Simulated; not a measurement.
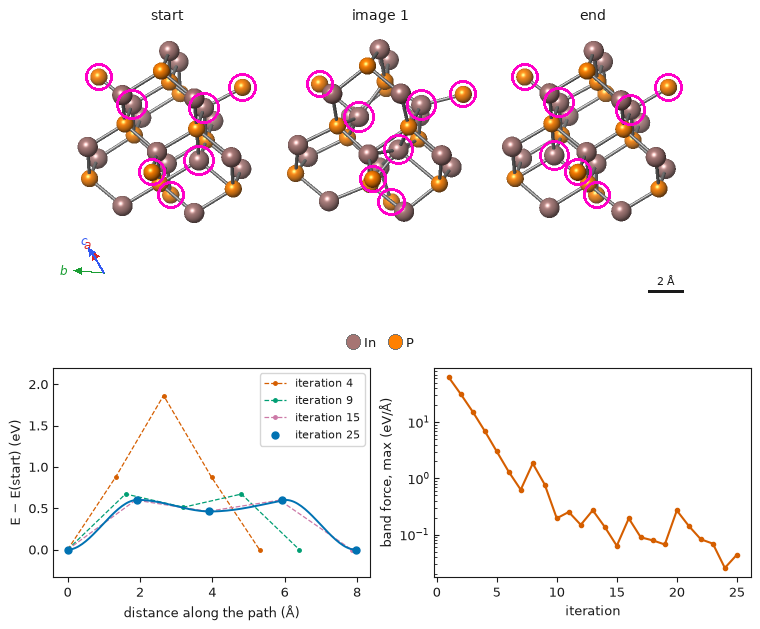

NEB run on a defect cell of composition In9P8 (17 atoms in the cell). Images are numbered from 0 (start) to 4 (end). The plot follows the band through its iterations. Style: ball-and-stick. Shown: the atoms within 5.7 Å of the middle of the path, from a free direction. The atoms that move most are ringed. Bonds to atoms that aren't drawn are left out.

Theory: DFT PBE, scalar-relativistic, plane waves, PAW. Run with plane-wave cutoff 420 eV; k-point mesh 3 × 3 × 3; Gaussian smearing 0.02 eV; 3 movable images; climbing image.

Q: Did the band converge, and can the barrier be trusted?

A: The run is converged, with reservations. The band converged in 25 iterations. The largest component of the band force went from 63 to 0.044 eV/Å. The climbing image converged on the top of the path. Its curvatures weren't checked. The first iteration put the highest image at 21.76 eV. The barrier is about 0.60 eV in both directions, with image 1 at the top; the ends have the same energy. The profile has 2 maxima (images 1, 3) with a dip at image 2 (+0.46 eV), so the process runs in steps.

Limits of the set-up: the periodic images lie only 8.4 Å apart, so the values are limited by the cell's size.

Cost: the PBE path search behind this (17 atoms in its input) needed 15 min of wall time on 4 threads of Intel Xeon 6975P-C (Granite Rapids), with a peak memory of 2.7 GiB. Launch command: `dft run input.yaml --threads 4 --pin off --max-ram 10240MiB --backend cpu --events-out ev --progress --plain --runs-dir out`. The host was shared, so the time is rough. The program was a development build.
